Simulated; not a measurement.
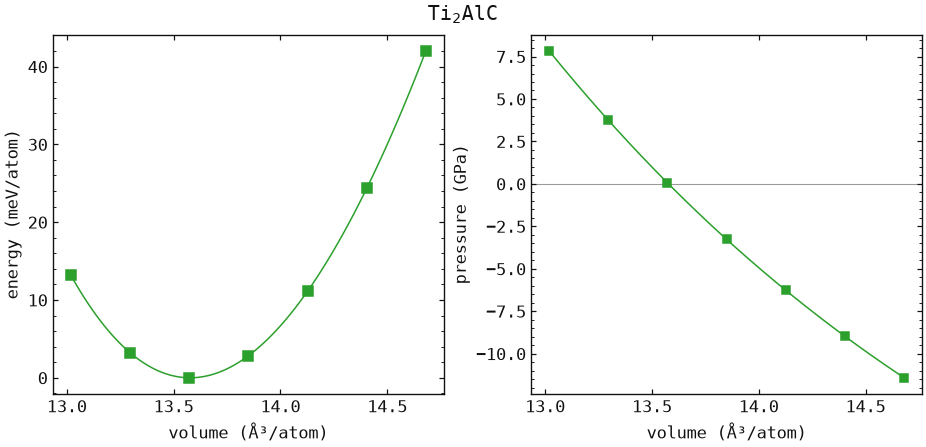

The plot gives the computed energy and pressure against volume for Ti₂AlC, space group P6_3/mmc (No. 194).

Cell as given: a = 3.057 Å, b = 3.057 Å, c = 13.686 Å, α = 90.00°, β = 90.00°, γ = 120.00°; 8 atoms.

Method: plane-wave DFT, no spin polarisation; energies at scaled volumes of the given cell, shape and fractions fixed, counted from the fit's minimum, third-order Birch-Murnaghan fit. Level: PBEsol.

k mesh 10×10×2; occupations Fermi–Dirac; smearing width 0.05 eV; potentials built-in PAW; wave cutoff 420 eV; density cutoff 1680 eV.

### What equilibrium volume and bulk modulus follow from the curve?

A third-order Birch–Murnaghan fit gives V0 = 13.58 Å³/atom, B0 = 171 GPa and B′ = 4.1.

### What does the pressure do across the range?

It falls from 7.83 GPa at volume 13.02 Å³/atom to −11.42 GPa at 14.68 Å³/atom, and changes sign near 13.58 Å³/atom.

Note: the atomic fractions, and in a volume scan the shape, are frozen while scaling, which makes layered, chain and framework solids too stiff.

The computed values:

| volume (Å³/atom) | energy (meV/atom) | pressure (GPa) |
| --- | --- | --- |
| 13.02 | 13.18 | 7.83 |
| 13.30 | 3.23 | 3.75 |
| 13.57 | 0.00 | 0.06 |
| 13.85 | 2.82 | −3.27 |
| 14.13 | 11.12 | −6.27 |
| 14.40 | 24.33 | −8.98 |
| 14.68 | 42.00 | −11.42 |

Timing: the PBEsol equation of state behind this (8 atoms in its input) took 23 s of wall time on 4 threads of Intel Xeon Platinum 8488C (Sapphire Rapids). The host was shared, and the program was a development build.
